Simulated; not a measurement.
Hf3TiCo8: geometry relaxation (part 2 of 2)

The same run, continued: Hf3TiCo8 (P-4m2, 12 atoms in the cell); DFT PBEsol, scalar-relativistic, plane waves, PAW, no spin polarisation; cutoff 420 eV, 8×8×6 k-mesh, Gaussian smearing of 0.1 eV. The structure derives from an entry of the Crystallography Open Database. It belongs to a series of runs on one base structure; here: 3 of 4 Ti sites taken by Hf, cell and atoms relaxed.

Geometry of the input (Å; fractional positions):
```
3.3573  3.3573  0.0000
-3.3573  3.3573  0.0000
0.0000  0.0000  6.7145
Hf 0.0000  0.0000  0.5000
Hf 0.5000  0.5000  0.0000
Ti 0.5000  0.0000  0.7500
Hf 0.0000  0.5000  0.2500
Co 0.2500  0.0000  0.1250
Co 0.7500  0.5000  0.6250
Co 0.5000  0.2500  0.3750
Co 0.0000  0.7500  0.8750
Co 0.7500  0.0000  0.1250
Co 0.2500  0.5000  0.6250
Co 0.5000  0.7500  0.3750
Co 0.0000  0.2500  0.8750
```

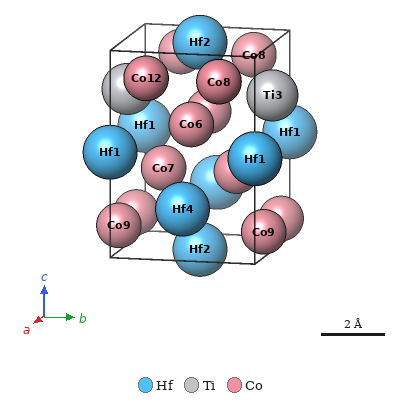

*The geometry at step 3 of the log (spheres-only view of the cell of the calculation, seen slightly off an axis; atoms are numbered from 1 in the order of the input).*

### What the program printed, continued
```
relax step   5: F+E_penalty+E_count = -90016.62420448 eV  Δ(F+E_penalty+E_count) = -1.142e-4 eV  max|allowed force component| = 8.188e-3 eV/Å  Δτ_max = 0.0000 Å  P = +0.149 GPa  Ω = 151.481 Å³  stress off target by 1.50e-1 GPa  SCF on the basis re-selected at this cell (its energy is not comparable with the rows above)  (6 SCF iters)
basis re-selected at this cell: Δ(F+E_penalty+E_count) = -1.142e-4 eV, ΔP = +0.002 GPa vs the last step (what re-selecting the basis moved, of the pressure what is left beyond the Pulay correction that the steps carried, after the strain that the cell walked since its last selection, with what the two solves' SCF thresholds leave and, on support functions, any second-order correction that the steps lacked; it is no measure of the basis error at this ecutwfc). This SCF's stress stands 1.50e-1 GPa from its target on what of the cell is left free (relax.cell.stress_tol is 1.50e-1 GPa) and its largest allowed force component is 8.19e-3 eV/Å (relax.f_tol is 1.50e-2 eV/Å): within both
SCF converged after 6 iterations
Free energy (F): -90016.624204 eV
Harris-Foulkes:  -90016.624204 eV  (|F-HF|=1.46e-10)
Internal energy: -90016.539891 eV  (E = F + TS)
E sigma→0 (E₀):  -90016.582048 eV
Entropy (-TS):   -0.084314 eV (-7.026 meV/atom)
Fermi energy:    21.088344 eV
--- Per-component energies (eV) ---
  E_band       = -1454.671932
  E_kinetic    = 5219.985229
  E_local      = -37268.889204  (includes V_loc(G=0)·N_el)
  E_nonlocal   = -80.991630
  E_hartree    = 16531.558154
  E_xc         = -2268.960034
  E_vxc        = -2578.095735  (∫ρ·V_xc dr)
  E_paw        = -33301.158944  (= ΣΔE_a)
  E_vpaw       = 190.203587  (= ΣTr[D̂ρ^β])
  E_aug_tail   = 0.000569  (compensation charges beyond the density's cutoff)
  E_ewald      = -38853.484044
  E_core_change = 5.400013  (= ΣΔE_core)
  E_smearing   = -0.084314  (= −TS)
  E_closure    = -0.000000  (closes the sum)
  Σ components = -90016.624204   (vs F -90016.624204, Δ=0.00e0)
--- Forces (eV/Å), atoms counted from 1 ---
  atom   1  Hf     0.00000000     0.00000000    -0.00149777
  atom   2  Hf    -0.00000000    -0.00000000     0.00149777
  atom   3  Ti    -0.00000000     0.00000000    -0.00000000
  atom   4  Hf    -0.00000000     0.00000000    -0.00000000
  atom   5  Co    -0.00415689    -0.00415689    -0.00784584
  atom   6  Co     0.00818806     0.00818806     0.00303840
  atom   7  Co    -0.00415689     0.00415689     0.00784584
  atom   8  Co     0.00818806    -0.00818806    -0.00303840
  atom   9  Co     0.00415689     0.00415689    -0.00784584
  atom  10  Co    -0.00818806    -0.00818806     0.00303840
  atom  11  Co     0.00415689    -0.00415689     0.00784584
  atom  12  Co    -0.00818806     0.00818806    -0.00303840
  max |Σ_I F_I| component: 1.21e-17 eV/Å
--- Stress (GPa, compression-positive) ---
        0.148225       0.000000       0.000000
        0.000000       0.148225       0.000000
        0.000000       0.000000       0.149982
  P = ⅓ Tr σ = 0.1488 GPa (1.488 kbar)
--- Band table (eV; the first three rows and the last of 60) ---
  k-point 0: bands = ["-73.5737", "-73.5400", "-73.5290", "-73.5144", "-73.5144", "-73.4964", "-73.4868", "-73.4868", "-40.4833", "-40.4118", "-40.3915", "-37.3297", "-37.1530", "-37.1469", "-37.0595", "-37.0595", "-37.0579", "-36.9622", "-36.9605", "-36.9605", "-36.9584", "-36.9320", "-36.9308", "-36.9089", "-36.9089", "-36.8842", "-36.8706", "-36.8208", "-36.8208", "-36.8178", "-36.8071", "-36.8071", "-36.7959", "-36.7945", "-36.7945", "-35.6807", "-12.0763", "-12.0763", "-12.0528", "-9.4529", "-9.4529", "-9.3625", "-9.1725", "-9.1415", "-9.1415", "-9.0207", "-8.9188", "-8.9188", "9.5420", "9.5570", "9.5570", "9.5587", "9.5605", "9.5638", "9.5638", "9.6152", "9.6178", "9.6180", "9.6198", "9.6198", "9.6228", "9.6228", "9.6258", "9.6270", "9.6270", "9.6307", "9.6323", "9.6329", "9.6329", "12.4531", "15.6431", "15.8145", "16.3588", "16.9477", "17.0049", "17.0049", "17.0614", "17.0942", "17.9823", "18.0547", "18.0642", "18.0642", "18.1232", "18.2058", "18.2058", "18.2967", "18.2995", "18.5308", "18.5308", "18.7840", "18.7891", "18.7969", "18.8537", "19.0996", "19.0996", "19.3576", "19.3576", "19.4257", "19.4576", "20.2668", "20.2746", "20.2746", "20.4196", "20.4196", "20.4208", "20.4732", "20.4777", "20.5162", "20.5162", "20.5252", "20.5694", "20.5694", "20.5882", "20.6064", "20.9827", "21.0741", "21.8676", "21.8679", "21.8679", "22.1432", "22.2084", "22.2084", "22.5241", "22.7415", "22.7415", "22.9904", "23.3545", "23.3545", "23.7640", "24.0676", "25.3515", "25.3515", "25.5148", "25.8181", "26.4044", "26.7655"]
  k-point 1: bands = ["-73.5730", "-73.5439", "-73.5251", "-73.5144", "-73.5144", "-73.4972", "-73.4868", "-73.4868", "-40.4835", "-40.4117", "-40.3915", "-37.3232", "-37.1912", "-37.1150", "-37.0591", "-37.0558", "-37.0558", "-36.9744", "-36.9744", "-36.9601", "-36.9587", "-36.9419", "-36.9141", "-36.8972", "-36.8950", "-36.8950", "-36.8574", "-36.8234", "-36.8218", "-36.8218", "-36.8092", "-36.8092", "-36.7981", "-36.7951", "-36.7951", "-35.6807", "-12.0763", "-12.0763", "-12.0528", "-9.4528", "-9.4528", "-9.3618", "-9.1704", "-9.1411", "-9.1411", "-9.0238", "-8.9193", "-8.9193", "9.5421", "9.5567", "9.5567", "9.5586", "9.5606", "9.5639", "9.5639", "9.6150", "9.6180", "9.6186", "9.6201", "9.6201", "9.6226", "9.6226", "9.6258", "9.6270", "9.6270", "9.6303", "9.6321", "9.6328", "9.6328", "12.5734", "15.0120", "16.1344", "16.3953", "16.8984", "17.0376", "17.0584", "17.0584", "17.2643", "17.8802", "17.9569", "17.9569", "18.0298", "18.1298", "18.1298", "18.3128", "18.3237", "18.3857", "18.7096", "18.7186", "18.7529", "18.7529", "18.8365", "18.8365", "18.9045", "18.9995", "19.3634", "19.4987", "19.6186", "19.6186", "20.0941", "20.1203", "20.1203", "20.3368", "20.3406", "20.3406", "20.4616", "20.4983", "20.5894", "20.5894", "20.6053", "20.6235", "20.6895", "20.6895", "20.7371", "20.9102", "21.0856", "21.5476", "21.8598", "21.9112", "21.9112", "22.1702", "22.1702", "22.6912", "22.6912", "22.7674", "23.0809", "23.2706", "23.2706", "23.9602", "24.1310", "25.5686", "25.5686", "25.6259", "25.7751", "26.0836", "26.8330"]
  k-point 2: bands = ["-73.5713", "-73.5493", "-73.5195", "-73.5144", "-73.5144", "-73.4991", "-73.4868", "-73.4868", "-40.4837", "-40.4115", "-40.3915", "-37.3046", "-37.2328", "-37.0904", "-37.0628", "-37.0455", "-37.0455", "-36.9978", "-36.9978", "-36.9592", "-36.9550", "-36.9470", "-36.9123", "-36.8907", "-36.8718", "-36.8718", "-36.8414", "-36.8392", "-36.8271", "-36.8271", "-36.8133", "-36.8133", "-36.8040", "-36.7958", "-36.7958", "-35.6807", "-12.0763", "-12.0763", "-12.0527", "-9.4526", "-9.4526", "-9.3604", "-9.1659", "-9.1404", "-9.1404", "-9.0301", "-8.9203", "-8.9203", "9.5422", "9.5562", "9.5562", "9.5584", "9.5609", "9.5641", "9.5641", "9.6147", "9.6182", "9.6199", "9.6207", "9.6207", "9.6225", "9.6225", "9.6257", "9.6271", "9.6271", "9.6291", "9.6318", "9.6325", "9.6325", "12.9244", "14.2228", "16.3047", "16.5066", "16.7286", "16.8880", "17.2099", "17.2099", "17.5434", "17.6969", "17.6969", "17.8569", "18.1285", "18.1513", "18.1513", "18.3481", "18.3920", "18.5238", "18.5238", "18.6106", "18.7044", "18.8089", "18.9801", "19.1321", "19.1321", "19.2362", "19.3317", "19.5116", "19.5660", "19.8375", "19.8375", "19.8940", "19.8940", "20.2331", "20.2331", "20.4355", "20.4614", "20.4653", "20.6612", "20.7036", "20.7036", "20.7887", "20.7979", "20.8206", "20.8206", "20.8873", "20.9158", "21.0457", "21.8680", "21.9327", "21.9327", "22.1493", "22.1493", "22.3929", "22.6518", "22.6518", "23.0618", "23.0618", "23.6902", "24.2383", "24.2493", "25.4482", "25.6761", "25.9100", "26.0888", "26.0888", "27.0618"]
  k-point 59: bands = ["-73.5465", "-73.5412", "-73.5412", "-73.5222", "-73.5123", "-73.4942", "-73.4942", "-73.4900", "-40.4646", "-40.4118", "-40.4118", "-37.1493", "-37.1493", "-37.1487", "-37.1408", "-37.0014", "-36.9814", "-36.9814", "-36.9727", "-36.9380", "-36.9380", "-36.9377", "-36.9216", "-36.9066", "-36.9010", "-36.8921", "-36.8921", "-36.8496", "-36.8496", "-36.8492", "-36.8409", "-36.8385", "-36.8251", "-36.8251", "-36.8169", "-35.6797", "-12.0724", "-12.0724", "-12.0654", "-9.5194", "-9.4130", "-9.4130", "-9.1705", "-9.1592", "-9.1395", "-8.9530", "-8.9530", "-8.8690", "9.5506", "9.5574", "9.5584", "9.5584", "9.5597", "9.5625", "9.5625", "9.6166", "9.6166", "9.6181", "9.6182", "9.6183", "9.6218", "9.6231", "9.6247", "9.6247", "9.6268", "9.6268", "9.6276", "9.6296", "9.6301", "15.9189", "15.9293", "15.9293", "16.0956", "16.5555", "16.6347", "16.6347", "16.9696", "17.8676", "17.8676", "17.9569", "17.9580", "18.0547", "18.0547", "18.0601", "18.1709", "18.3807", "18.3807", "18.4127", "18.4286", "18.5996", "18.5996", "18.6490", "18.6644", "19.1534", "19.1598", "19.1598", "19.2423", "19.2436", "19.2658", "19.2691", "19.2691", "19.5811", "19.6687", "19.6687", "19.6868", "20.0533", "20.1006", "20.1006", "20.1796", "20.8573", "20.8798", "20.8812", "20.8812", "21.3156", "21.3156", "21.3628", "21.4119", "22.0994", "22.1877", "22.1877", "22.2745", "22.5325", "22.7383", "22.7383", "22.8192", "23.2458", "23.7342", "24.4267", "24.4267", "24.5612", "24.6395", "24.7540", "24.7540", "25.3234", "25.4672", "25.4672"]
--- Relaxed structure (4 steps of the walk, 4 accepted, 1 SCFs on fresh bases) ---
  F+E_penalty+E_count = -90016.62420448 eV   max|allowed force component| = 8.188e-3 eV/Å   (the final SCF, on the basis selected at the relaxed cell)
  cell:  # Å, volume = 151.4808 Å³
    - [3.357803199053016, 3.357803199053016, 7.279559032669023e-34]
    - [-3.357803199053016, 3.357803199053016, 7.279559032669023e-34]
    - [0.0, 1.4559118065338046e-33, 6.717646362944877]
  atoms:
    - { symbol: Hf, position: [1.6147119761775046e-20, -2.691186626962536e-20, 0.5090857001106142] }
    - { symbol: Hf, position: [0.49999999999999994, 0.49999999999999994, -0.009085700110614166] }
    - { symbol: Ti, position: [0.49999999999999994, -1.6259646414183922e-34, 0.75] }
    - { symbol: Hf, position: [-5.419882138061307e-35, 0.49999999999999994, 0.25] }
    - { symbol: Co, position: [0.252625475596122, -2.660212643223675e-35, 0.12270620354187414] }
    - { symbol: Co, position: [0.7474000905605258, 0.49999999999999983, 0.6265273994404414] }
    - { symbol: Co, position: [0.5, 0.24737452440387805, 0.3772937964581258] }
    - { symbol: Co, position: [-1.893647418343484e-34, 0.7525999094394739, 0.8734726005595584] }
    - { symbol: Co, position: [0.7473745244038781, -2.660212643223675e-35, 0.12270620354187414] }
    - { symbol: Co, position: [0.25259990943947397, 0.4999999999999999, 0.6265273994404414] }
    - { symbol: Co, position: [0.5, 0.7526254755961219, 0.3772937964581258] }
    - { symbol: Co, position: [-1.893647418343484e-34, 0.24740009056052592, 0.8734726005595584] }
```

### Trajectory as extended XYZ (Å, eV, eV/Å), 5 frames, from step=1 to step=5
```
12
Lattice="3.3573 3.3573 0.0000 -3.3573 3.3573 0.0000 0.0000 0.0000 6.7145" Properties=species:S:1:pos:R:3:forces:R:3 step=1 energy=-90016.56848 pressure_GPa=0.41
Hf    0.0000    0.0000    3.3573    0.0000   0.0000   0.6585
Hf    0.0000    3.3573    0.0000    0.0000   0.0000  -0.6585
Ti    1.6786    1.6786    5.0359    0.0000   0.0000   0.0000
Hf   -1.6786    1.6786    1.6786    0.0000   0.0000   0.0000
Co    0.8393    0.8393    0.8393    0.0820   0.0820  -0.1849
Co    0.8393    4.1966    4.1966   -0.1140  -0.1140   0.1496
Co    0.8393    2.5179    2.5179    0.0820  -0.0820   0.1849
Co   -2.5179    2.5179    5.8752   -0.1140   0.1140  -0.1496
Co    2.5179    2.5179    0.8393   -0.0820  -0.0820  -0.1849
Co   -0.8393    2.5179    4.1966    0.1140   0.1140   0.1496
Co   -0.8393    4.1966    2.5179   -0.0820   0.0820   0.1849
Co   -0.8393    0.8393    5.8752    0.1140  -0.1140  -0.1496
12
Lattice="3.3594 3.3594 0.0000 -3.3594 3.3594 0.0000 0.0000 0.0000 6.7177" Properties=species:S:1:pos:R:3:forces:R:3 step=2 energy=-90016.61353 pressure_GPa=0.01
Hf    0.0000    0.0000    3.4405    0.0000   0.0000  -0.2163
Hf    0.0000    3.3594   -0.0816    0.0000   0.0000   0.2163
Ti    1.6797    1.6797    5.0383    0.0000   0.0000   0.0000
Hf   -1.6797    1.6797    1.6794    0.0000   0.0000   0.0000
Co    0.8421    0.8421    0.8335    0.0890   0.0890  -0.0659
Co    0.8372    4.1966    4.2043   -0.1060  -0.1060  -0.0036
Co    0.8421    2.5173    2.5254    0.0890  -0.0890   0.0659
Co   -2.5222    2.5222    5.8722   -0.1060   0.1060   0.0036
Co    2.5173    2.5173    0.8335   -0.0890  -0.0890  -0.0659
Co   -0.8372    2.5222    4.2043    0.1060   0.1060  -0.0036
Co   -0.8421    4.2015    2.5254   -0.0890   0.0890   0.0659
Co   -0.8372    0.8372    5.8722    0.1060  -0.1060   0.0036
12
Lattice="3.3589 3.3589 0.0000 -3.3589 3.3589 0.0000 0.0000 0.0000 6.7199" Properties=species:S:1:pos:R:3:forces:R:3 step=3 energy=-90016.62224 pressure_GPa=-0.07
Hf    0.0000    0.0000    3.4223    0.0000   0.0000  -0.0146
Hf    0.0000    3.3589   -0.0623    0.0000   0.0000   0.0146
Ti    1.6795    1.6795    5.0399    0.0000   0.0000   0.0000
Hf   -1.6795    1.6795    1.6800    0.0000   0.0000   0.0000
Co    0.8448    0.8448    0.8290    0.0479   0.0479  -0.0373
Co    0.8344    4.1933    4.2086   -0.0557  -0.0557   0.0026
Co    0.8448    2.5142    2.5309    0.0479  -0.0479   0.0373
Co   -2.5245    2.5245    5.8713   -0.0557   0.0557  -0.0026
Co    2.5142    2.5142    0.8290   -0.0479  -0.0479  -0.0373
Co   -0.8344    2.5245    4.2086    0.0557   0.0557   0.0026
Co   -0.8448    4.2037    2.5309   -0.0479   0.0479   0.0373
Co   -0.8344    0.8344    5.8713    0.0557  -0.0557  -0.0026
12
Lattice="3.3578 3.3578 0.0000 -3.3578 3.3578 0.0000 0.0000 0.0000 6.7176" Properties=species:S:1:pos:R:3:forces:R:3 step=4 energy=-90016.62409 pressure_GPa=0.15
Hf    0.0000    0.0000    3.4199    0.0000   0.0000  -0.0015
Hf    0.0000    3.3578   -0.0610    0.0000   0.0000   0.0015
Ti    1.6789    1.6789    5.0382    0.0000   0.0000   0.0000
Hf   -1.6789    1.6789    1.6794    0.0000   0.0000   0.0000
Co    0.8483    0.8483    0.8243   -0.0041  -0.0041  -0.0080
Co    0.8307    4.1885    4.2088    0.0081   0.0081   0.0031
Co    0.8483    2.5095    2.5345   -0.0041   0.0041   0.0080
Co   -2.5271    2.5271    5.8677    0.0081  -0.0081  -0.0031
Co    2.5095    2.5095    0.8243    0.0041   0.0041  -0.0080
Co   -0.8307    2.5271    4.2088   -0.0081  -0.0081   0.0031
Co   -0.8483    4.2061    2.5345    0.0041  -0.0041   0.0080
Co   -0.8307    0.8307    5.8677   -0.0081   0.0081  -0.0031
12
Lattice="3.3578 3.3578 0.0000 -3.3578 3.3578 0.0000 0.0000 0.0000 6.7176" Properties=species:S:1:pos:R:3:forces:R:3 step=5 energy=-90016.62420 pressure_GPa=0.15
Hf    0.0000    0.0000    3.4199    0.0000   0.0000  -0.0015
Hf    0.0000    3.3578   -0.0610    0.0000   0.0000   0.0015
Ti    1.6789    1.6789    5.0382    0.0000   0.0000   0.0000
Hf   -1.6789    1.6789    1.6794    0.0000   0.0000   0.0000
Co    0.8483    0.8483    0.8243   -0.0042  -0.0042  -0.0078
Co    0.8307    4.1885    4.2088    0.0082   0.0082   0.0030
Co    0.8483    2.5095    2.5345   -0.0042   0.0042   0.0078
Co   -2.5271    2.5271    5.8677    0.0082  -0.0082  -0.0030
Co    2.5095    2.5095    0.8243    0.0042   0.0042  -0.0078
Co   -0.8307    2.5271    4.2088   -0.0082  -0.0082   0.0030
Co   -0.8483    4.2061    2.5345    0.0042  -0.0042   0.0078
Co   -0.8307    0.8307    5.8677   -0.0082   0.0082  -0.0030
```

### Summary

```csv
quantity,value
outcome,converged
space group (tolerance 0.01 Å),P-4m2 (115)
electrons treated,226
free energy,−90016.6242 eV
Fermi energy,21.088 eV
gap on the k-point mesh,none (metallic)
pressure,0.15 GPa
final volume,151.48 Å³
largest force (length of the vector) at the end,0.012 eV/Å
final cell,"a = 4.749 Å, b = 4.749 Å, c = 6.718 Å, α = 90.00°, β = 90.00°, γ = 90.00°"
hardware,"2 threads of Arm Neoverse V2, 24 GiB of memory available, shared host"
wall time,9.6 min (CPU time 19 min)
peak memory,1.2 GiB
```

The run has no spin polarisation, so a magnetic state may lie lower. Spin–orbit coupling is left out, which matters for Hf.
